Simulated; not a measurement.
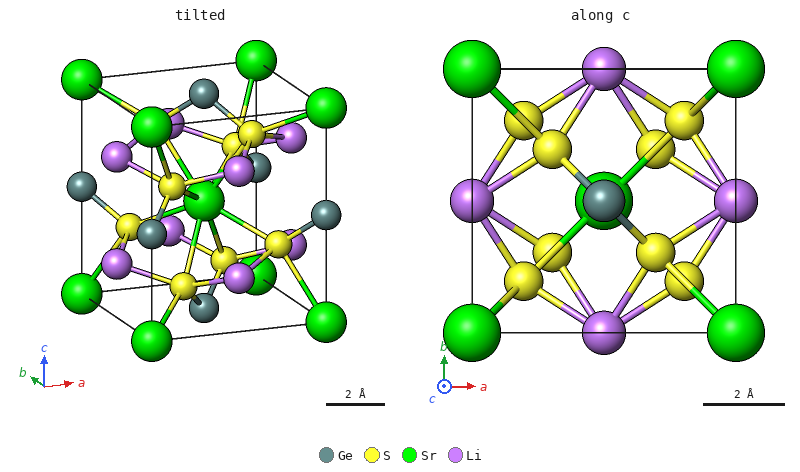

Crystal structure, ball-and-stick style, seen slightly off an axis and along the c axis. The conventional unit cell is outlined; an atom on or near a face, edge or corner is repeated at each equivalent position. Cell: a = 6.58 Å, b = 6.58 Å, c = 7.79 Å, α = 90.00°, β = 90.00°, γ = 90.00°.

Note that this is a measured structure from the Crystallography Open Database, scaled to 101.6 % of the listed volume, and that it hasn't been relaxed. An electronic-structure calculation with the program was run on it.

Characterise what is shown.

The material is SrLi2GeS4. Symmetry: I-42m (No. 121), body-centred tetragonal lattice. With Z = 2, the cell contains 2 Sr, 4 Li, 2 Ge, 8 S. Each Ge has four S in a tetrahedral arrangement at about 2.2 Å. About every S there are two Sr, two Li and one Ge (about 3.1 to 3.2 Å to Sr, 2.5 Å to Li, 2.2 Å to Ge). Sr bonds to eight S at about 3.1 to 3.2 Å. Around each Li lie four S at about 2.5 Å. With all bonds counted the structure is a three-dimensional framework. Leaving out the bonds to Li and Sr, what remains is separate GeS4 groups.

Level of theory: DFT, PAW plane waves, PBE. Settings were cutoff 420 eV, k-points about 0.23 Å⁻¹ apart, cold smearing of 0.26 eV, no spin polarisation.

How large a gap does the method give, if there is one?

A semiconductor at this level, with a gap of 2.19 eV on the k-mesh.

How charged are the atoms, by the Bader scheme?

Sr +1.53 e; Li +0.88 e; Ge +1.37 e; S -1.16 e.

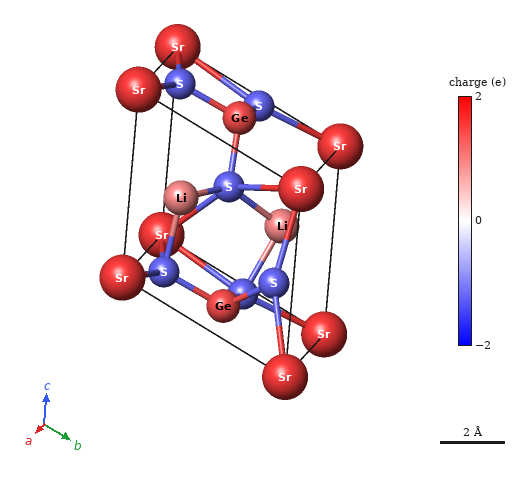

The atoms coloured by those charges. The run's cell of 8 atoms is drawn, so axes and origin can differ from the first picture.

Is the structure in equilibrium?

No. The largest force is 0.29 eV/Å, on S. The pressure is 1.1 GPa, so the cell would expand.

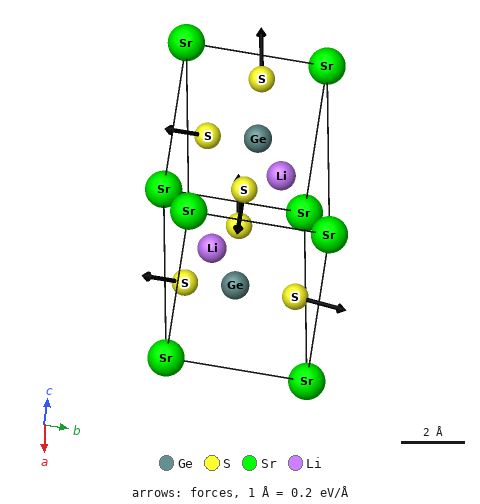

The forces as arrows. The run's cell of 8 atoms is drawn, so axes and origin can differ from the first picture.

The run behind this (8 atoms in its input) took 89 s of wall time on one thread (processor not recorded). The program was a development build.
